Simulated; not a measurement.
PbO: several calculations on one system

## 1. Scan

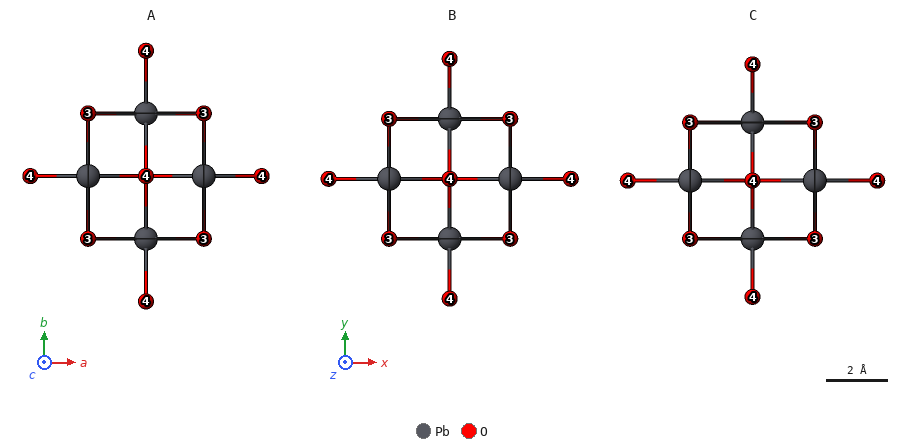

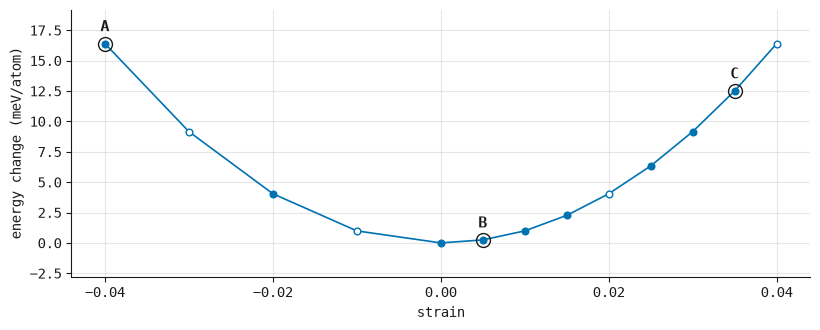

Energy scan for crystalline PbO (P4/nmm), in which the cell is strained along x and oppositely along y, with the atoms kept at their fractional coordinates. x, y and z are the Cartesian axes of the input. The lettered frames are marked on the plot. Hollow markers are points alike by symmetry, not computed again. A ball-and-stick model of the cell of the calculation, seen along the c axis.

Computed with DFT PBE, scalar-relativistic, plane waves, PAW. Settings: plane-wave cutoff 420 eV; k-point mesh 8 × 8 × 6; occupations gaussian; smearing width 0.05 eV; no spin polarisation. Energies (free energies at the smearing named) are counted from the cell as listed in its source, which wasn't relaxed.

What does the scan show?

Of the computed points the lowest is at the strain 0.00, 0.0 meV/atom. The unrelaxed reference is under a pressure of 4.9 GPa. The distortion takes the space group from P4/nmm to Pmmn. At the strain −0.04 the cell of the drawing goes a 3.974 → 3.815 Å, b 3.974 → 4.133 Å.

The computed points:

```tsv
strain	energy change (meV/atom)
−0.040	16.4
−0.030	9.2
−0.020	4.0
−0.010	1.0
0.000	0.0
0.005	0.2
0.010	1.0
0.015	2.3
0.020	4.0
0.025	6.3
0.030	9.2
0.035	12.5
0.040	16.4
```

Points that are alike by symmetry were computed once.

Limits of the set-up: without a dispersion correction the spacing of layers or molecules that only dispersion holds together is unreliable.

## 2. Scan

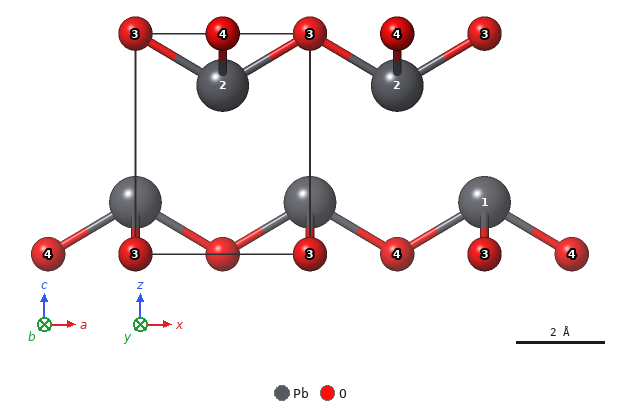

A crystal of PbO (P4/nmm): the cell is strained equally along x and y and separately along z, with the atoms kept at their fractional coordinates. x, y and z are the Cartesian axes of the input. The picture shows the reference cell. The picture is a ball-and-stick view of the cell of the calculation, repeated 2 × 1 × 1 with one cell outlined, seen along the b axis.

The calculation used DFT PBE, scalar-relativistic, plane waves, PAW. (plane-wave cutoff 420 eV; k-point mesh 8 × 8 × 6; occupations gaussian; smearing width 0.05 eV; no spin polarisation). Energies (free energies at the smearing named) are counted from the cell as listed in its source, which wasn't relaxed.

```xyz
4
Lattice="3.9744 0.0000 0.0000 0.0000 3.9744 0.0000 0.0000 0.0000 5.0220" Properties=species:S:1:pos:R:3 pbc="T T T"
Pb    0.0000    1.9872    1.1807
Pb    1.9872    0.0000    3.8413
O     0.0000    0.0000    0.0000
O     1.9872    1.9872    0.0000
```

Question: Predict the energy profile on a grid with rows −0.030, −0.015, 0.000, 0.015, 0.030 and columns −0.030, −0.015, 0.000, 0.015, 0.030 (strain along x and y; strain along z).

Answer: Rows: strain along x and y; columns: strain along z; values in meV/atom.

|  | −0.030 | −0.015 | 0.000 | 0.015 | 0.030 |
| --- | --- | --- | --- | --- | --- |
| −0.030 | 104.6 | 83.1 | 64.9 | 50.1 | 38.5 |
| −0.015 | 55.6 | 39.1 | 25.6 | 15.2 | 7.8 |
| 0.000 | 21.3 | 9.2 | 0.0 | −6.4 | −10.1 |
| 0.015 | 0.1 | −8.0 | −13.4 | −16.3 | −16.7 |
| 0.030 | −9.5 | −13.9 | −16.0 | −15.7 | −13.1 |

In pairs of (strain along x and y; strain along z): the lowest computed point lies at (0.015, 0.030) (−16.7 meV/atom), the highest at (−0.030, −0.030) (104.6 meV/atom). It lies on the edge of the grid, so the true minimum may be outside the range scanned. The pressure runs from −2.0 GPa at (0.030, 0.030) to 15.3 GPa at (−0.030, −0.030).

As a map, interpolated between the computed points (dots):

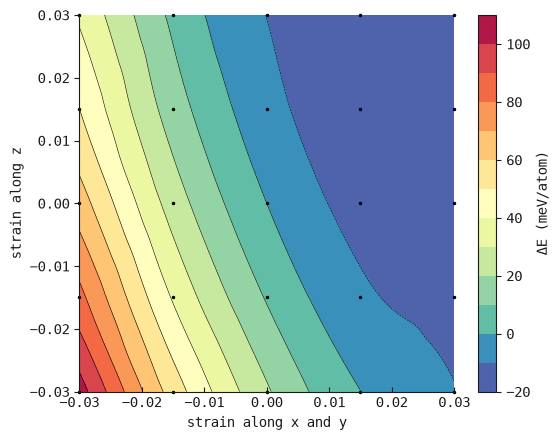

Limits of the set-up: without a dispersion correction the spacing of layers or molecules that only dispersion holds together is unreliable.

## 3. Energy map

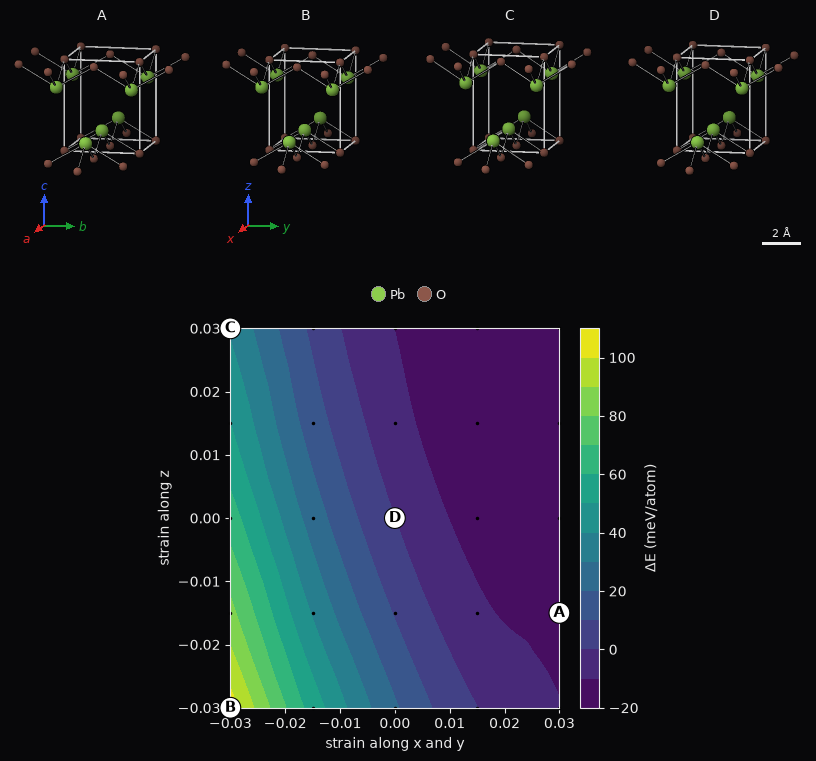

A scan of a crystal of PbO (P4/nmm): the cell is strained equally along x and y and separately along z, with the atoms kept at their fractional coordinates. x, y and z are the Cartesian axes of the input. The map is interpolated between the computed points (dots). The lettered frames are marked on it. Style: ball-and-stick. Shown: the cell of the calculation, repeated 2 × 1 × 1 with one cell outlined, slightly off an axis.

Theory: DFT PBE, scalar-relativistic, plane waves, PAW. (plane-wave cutoff 420 eV; k-point mesh 8 × 8 × 6; occupations gaussian; smearing width 0.05 eV; no spin polarisation). Energies (free energies at the smearing named) are counted from the cell as listed in its source, which wasn't relaxed.

**What does the map show?**

In pairs of (strain along x and y; strain along z): the lowest computed point lies at (0.015, 0.030) (−16.7 meV/atom), the highest at (−0.030, −0.030) (104.6 meV/atom). It lies on the edge of the grid, so the true minimum may be outside the range scanned. The pressure runs from −2.0 GPa at (0.030, 0.030) to 15.3 GPa at (−0.030, −0.030). The frames lie at A (0.030, −0.015): −13.9 meV/atom, B (−0.030, −0.030): 104.6 meV/atom, C (−0.030, 0.030): 38.5 meV/atom, D (0.000, 0.000): 0.0 meV/atom.

Limits of the set-up: without a dispersion correction the spacing of layers or molecules that only dispersion holds together is unreliable.

Cost: 33 of the runs behind this (PBE single point; inputs of 4 atoms) took 6.2 to 14 s of wall time each (median 7.2 s), on one thread of Arm Neoverse V1. Launch command: `dft run input.yaml --threads 1 --pin off --max-ram 2560MiB --backend cpu --events-out ev --progress --plain --runs-dir out`. The hosts were shared, so the times are rough. The program was a development build.
